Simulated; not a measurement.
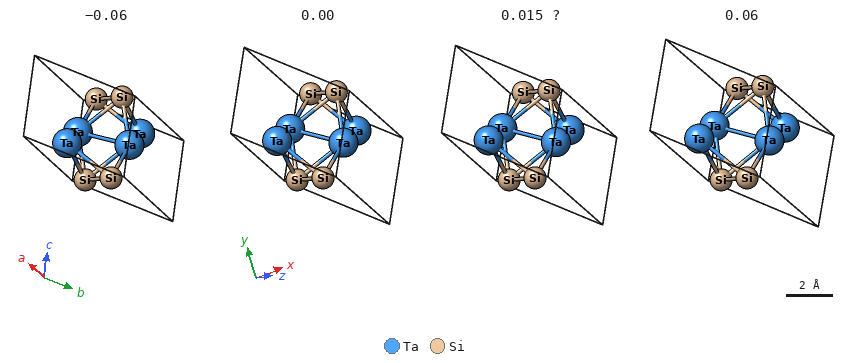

Energy scan for solid Ta2Si (I4/mcm), in which the cell is strained equally along x and y, with the atoms kept at their fractional coordinates. x, y and z are the Cartesian axes of the input. The picture is a ball-and-stick view of the cell of the calculation, seen from a free direction.

The calculation used DFT r2SCAN, scalar-relativistic, plane waves, PAW. Set-up: plane-wave cutoff 500 eV; k-point mesh 12 × 12 × 12; occupations gaussian; smearing width 0.15 eV; no spin polarisation. Energies (free energies at the smearing named) are counted from the relaxed crystal.

```
strain  E − E(ref) (meV/atom)
−0.060                  223.6
−0.030                   51.8
 0.000                    0.0
 0.015                      ?
 0.045                   97.7
 0.060                  167.5
```

One row is withheld. What is its energy?

Answer. A straight line between the two neighbours gives 32.6 meV/atom. A cubic through the four nearest rows (−0.030, 0.000, 0.045, 0.060) gives, with Lagrange weights, (−0.1000)(51.8) + (0.7500)(0.0) + (0.6000)(97.7) + (−0.2500)(167.5) = 11.6 meV/atom. The calculation gives 11.7 meV/atom, so the cubic is 0.1 meV/atom too low and the straight line 20.9 meV/atom too high, as the curve bends upwards here.

The whole profile:

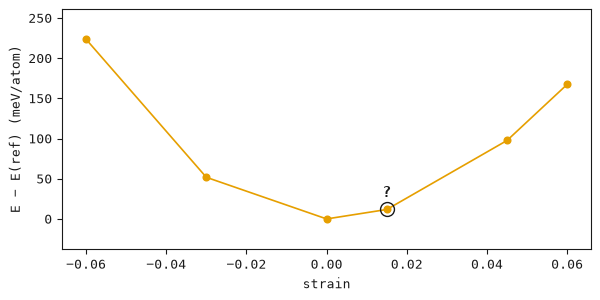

Run times: 6 of the runs behind this (r2SCAN single point; inputs of 6 atoms) took 66 s to 1.8 min of wall time each (median 84 s), on one thread of Arm Neoverse V1. Launch command: `dft run input.yaml --threads 1 --pin off --max-ram 2560MiB --backend cpu --events-out ev --progress --plain --runs-dir out`. The hosts were shared with other jobs. The program was a development build.
